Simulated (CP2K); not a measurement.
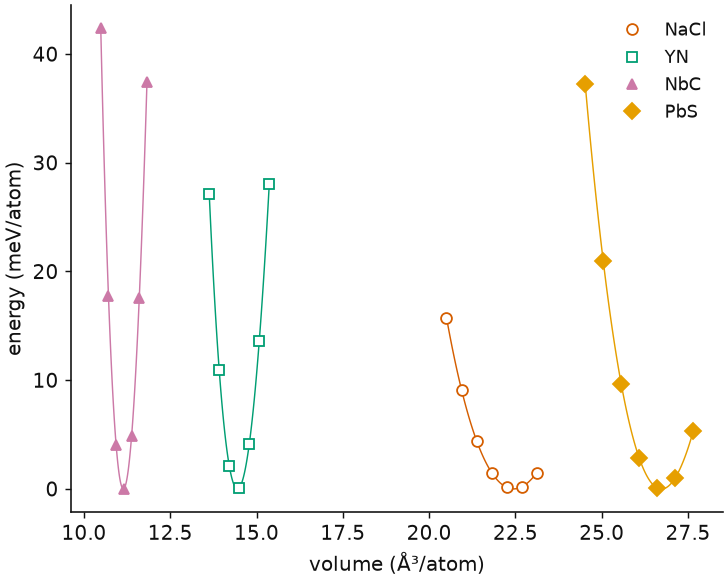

The picture above shows the energy against volume, with one curve for each compound, for NaCl, NbC, PbS and YN (all in space group Fm-3m (No. 225)).

Method: DFT in Gaussian orbitals with a plane-wave density, no spin polarisation; energies at scaled volumes of the given cell, shape and fractions fixed, counted from the fit's minimum, third-order Birch-Murnaghan fit (CP2K 2026.2). Level: PBEsol.

- occupations: Fermi–Dirac
- smearing width: 0.05 eV
- potentials: GTH PBE with UZH TZVP basis

Settings that differ: NaCl: density cutoff 18400 eV, k mesh 8×8×8; YN: density cutoff 6120 eV, k mesh 9×9×9; NbC: density cutoff 6120 eV, k mesh 10×10×10; PbS: density cutoff 6120 eV, k mesh 8×8×8.

> Order the curves by fitted equilibrium volume, smallest first.

NbC 11.143, YN 14.448, NaCl 22.449, PbS 26.730 Å³/atom.

> Order the curves by fitted bulk modulus, smallest first.

NaCl 25.3, PbS 56.8, YN 170.0, NbC 317.2 GPa.

Keep in mind: spin-orbit coupling left out, heavy elements (PbS).

Timing: 4 timed runs behind this (PBEsol equation of state; inputs of 2 atoms) took 89 s to 26 min of wall time each, on one thread of various Arm Neoverse and Intel Xeon processors. The hosts were shared with other jobs.
